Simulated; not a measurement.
**A series of single points on Ga₂AsP**

System: Ga₂AsP (4 atoms in the cell).
Method: Kohn-Sham DFT of a periodic cell, r2SCAN, built-in PAW, no spin polarisation.

The 5 runs differ only in the geometry, by an even scaling of the cell at fixed fractional positions. The structure derives from a Materials Project entry.

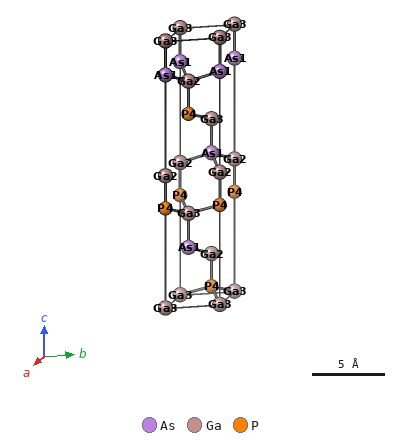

Figure 1. The structure of run 3 (ball-and-stick view of the cell 3 times as large as that of the calculation, set on its symmetry axes, seen slightly off an axis; atoms are numbered from 1 in the order of the input). An atom can appear more than once, as a periodic image.

### Input of run 3
```yaml
crystal:
  lattice:
    - [1.965109438, 1.134556463, 6.4172648725]
    - [-1.965109438, 1.134556463, 6.4172648725]
    - [0.0, -2.269112926, 6.4172648725]
  atoms:
    - { symbol: As, position: [0.87506653, 0.87506653, 0.87506653] }
    - { symbol: Ga, position: [0.49750896, 0.49750896, 0.49750896] }
    - { symbol: Ga, position: [0.0024443, 0.0024443, 0.0024443] }
    - { symbol: P, position: [0.37498022, 0.37498022, 0.37498022] }
hamiltonian:
  xc: r2scan
  pseudopotentials: { kind: paw }
kpoints:
  mp_grid: { grid: [8, 8, 8] }
scf:
  occupations: { method: fermi_dirac, width: 0.05 }
output:
  forces: true
  stress: true
  eigenvalues: true
```

Command:
```bash
dft run input.yaml --threads 2 --pin off --max-ram 5632MiB --backend cpu --events-out ev --progress --plain --runs-dir out
```

Run 4 differs from it as follows:
```diff
-    - [1.965109438, 1.134556463, 6.4172648725]
-    - [-1.965109438, 1.134556463, 6.4172648725]
-    - [0.0, -2.269112926, 6.4172648725]
+    - [1.9781237871, 1.1420703009, 6.4597645539]
+    - [-1.9781237871, 1.1420703009, 6.4597645539]
+    - [0.0, -2.2841406019, 6.4597645539]
```

### Results, with one run withheld

| run | volume per atom (Å³) | free energy per atom, from the lowest run given (meV) | pressure (GPa) | gap on the mesh (eV) |
| --- | --- | --- | --- | --- |
| 1 | 20.174 | 21.70 | 5.69 | 1.60 |
| 2 | 20.603 | 9.31 | 3.59 | 1.63 |
| 3 | 21.461 | 0.00 | 0.02 | 1.46 |
| 4 | 21.890 | ? | ? | ? |
| 5 | 22.749 | 17.15 | −4.06 | 1.04 |

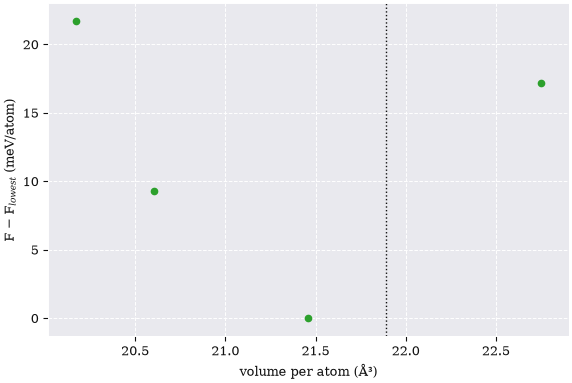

Figure 2. Free energy per atom of the runs given; the dotted line marks run 4.

What should run 4 give?

A quadratic polynomial in V^(−2/3) (the Birch–Murnaghan form), fitted to the 4 runs given, misses them by at most 0.05 meV per atom. With x = V^(−2/3) − 0.13051 Å⁻², it reads F = 0.78365 + 1532 x + 7.1881e+05 x² (meV per atom). At run 4 it gives 1.93 meV per atom, and the run itself gives 2.02. The slope of the fit gives a pressure −dF/dV of −1.48 GPa there, and the run prints −1.49 GPa. The fit has its minimum at 21.472 Å³ per atom, where V d²F/dV² gives 79.9 GPa. Cell shape and fractional positions are held, so this is the stiffness under even scaling; the relaxed bulk modulus wasn't computed. The gap on the mesh lies between 1.04 eV (run 5) and 1.63 eV (run 2); run 4 has 1.33 eV. These are gaps of this functional on this mesh, which can miss the band edges; they aren't the measured gap.

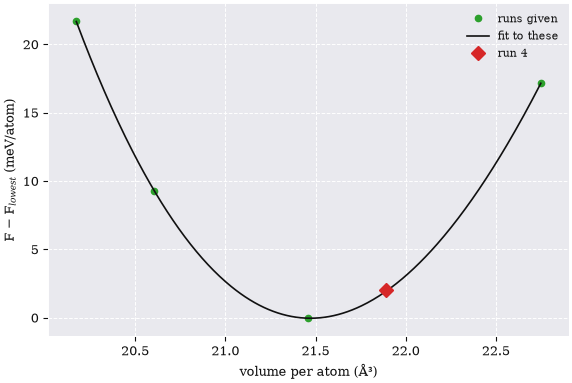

Figure 3. The fit and the withheld run.

### Output, shortened to warnings, some set-up lines, iterations and results (run 4)
```
Basis set: ecut = 500 eV, 2243 PW (Γ), FFT grids on a1−a3, a2−a3, a3, exchange–correlation on 120×120×200 points (64 copies of the dense FFT grid, shifted against one another)
Symmetry: 6 space group operations
k-points: 65 of 512 (time reversal used)
Initial density: superposition of atomic densities (neutral atoms: chi_scale 0, normalization atom), corrected by the library's trained network
[...]
SCF iter   1: F=—  HF=-13206.179114 eV  |F-HF|=—  |Δ(HF+E_count)|=         —  Δρ=8.41e-3  dr2=3.61e-2  dr2_τ=1.04e-2  ethr=1.77e-3  ⟨swp⟩=6.3  Hψ=8128  notcnv=0
SCF iter   2: F=—  HF=-13206.193528 eV  |F-HF|=—  |Δ(HF+E_count)|=   1.44e-2  Δρ=2.02e-3  dr2=2.76e-3  dr2_τ=1.53e-4  ethr=7.85e-5  ⟨swp⟩=2.6  Hψ=4179  notcnv=0  defer=50
SCF iter   3: F=—  HF=-13206.192740 eV  |F-HF|=—  |Δ(HF+E_count)|=   7.89e-4  Δρ=1.84e-3  dr2=1.43e-3  dr2_τ=1.79e-5  ethr=6.00e-6  ⟨swp⟩=2.0  Hψ=2944  notcnv=0  defer=50
SCF iter   4: F=—  HF=-13206.192910 eV  |F-HF|=—  |Δ(HF+E_count)|=   1.70e-4  Δρ=3.72e-4  dr2=1.13e-4  dr2_τ=1.68e-6  ethr=3.10e-6  ⟨swp⟩=2.0  Hψ=3267  notcnv=0  defer=50
SCF iter   5: F=—  HF=-13206.192909 eV  |F-HF|=—  |Δ(HF+E_count)|=   8.89e-7  Δρ=9.30e-5  dr2=9.50e-6  dr2_τ=2.33e-7  ethr=2.45e-7  ⟨swp⟩=2.0  Hψ=3265  notcnv=0  defer=50
SCF iter   6: F=—  HF=-13206.192911 eV  |F-HF|=—  |Δ(HF+E_count)|=   1.97e-6  Δρ=3.95e-5  dr2=2.04e-6  dr2_τ=4.34e-8  ethr=2.06e-8  ⟨swp⟩=2.0  Hψ=3266  notcnv=0  defer=50
SCF iter   7: F=-13206.192912 eV  HF=-13206.192912 eV  |F-HF|=1.27e-8  |Δ(HF+E_count)|=   1.03e-6  Δρ=6.60e-6  dr2=5.48e-8  dr2_τ=1.46e-9  ethr=2.17e-10  ⟨swp⟩=8.1  Hψ=9330  …
SCF 1 converged in 7 iterations: F = -13206.192912 eV  dr2 = 5.48e-8
SCF converged after 7 iterations
Free energy (F): -13206.192912 eV
Harris-Foulkes:  -13206.192912 eV  (|F-HF|=1.27e-8)
Internal energy: -13206.192912 eV  (E = F + TS)
E sigma→0 (E₀):  -13206.192912 eV
Entropy (-TS):   -0.000000 eV (-0.000 meV/atom)
Fermi energy:    7.937111 eV
--- Per-component energies (eV) ---
  E_band       = -411.823448
  E_kinetic    = 402.618359
  E_local      = -6433.137250  (includes V_loc(G=0)·N_el)
  E_nonlocal   = 217.545257
  E_hartree    = 3147.309871
  E_xc         = -256.849474
  E_vxc        = -267.707171  (∫ρ·V_xc dr)
  E_paw        = -6432.140197  (= ΣΔE_a)
  E_vpaw       = -639.266190  (= ΣTr[D̂ρ^β])
  E_aug_tail   = -0.000094  (compensation charges beyond the density's cutoff)
  E_vtau       = 13.494231  (kinetic-family band-sum trace: ∫τ·v_τ [+ j·A + Jᵃ·Aᵃ] dr)
  E_ewald      = -3848.684995
  E_core_change = -2.854390  (= ΣΔE_core)
  E_smearing   = -0.000000  (= −TS)
  E_closure    = -0.000000  (closes the sum)
  Σ components = -13206.192912   (vs F -13206.192912, Δ=0.00e0)
--- Forces (eV/Å), atoms counted from 1 ---
  atom   1  As     0.00000000    -0.00000000     0.00158808
  atom   2  Ga     0.00000000    -0.00000000     0.01519904
  atom   3  Ga     0.00000000     0.00000000    -0.01672474
  atom   4  P     -0.00000000     0.00000000    -0.00006533
  max |Σ_I F_I| component: 2.94e-6 eV/Å
--- Stress (GPa, compression-positive) ---
       -1.514043       0.000000      -0.000000
        0.000000      -1.514043      -0.000000
       -0.000000      -0.000000      -1.455791
  P = ⅓ Tr σ = -1.4946 GPa (-14.946 kbar)
```

Timing: 5 timed runs behind this (r2SCAN single point; inputs of 4 atoms) took 7.6 to 8.9 s of wall time each (median 8.3 s), on 2 threads of Intel Xeon 6975P-C (Granite Rapids). The hosts were shared, so the times are rough. The program was a development build.
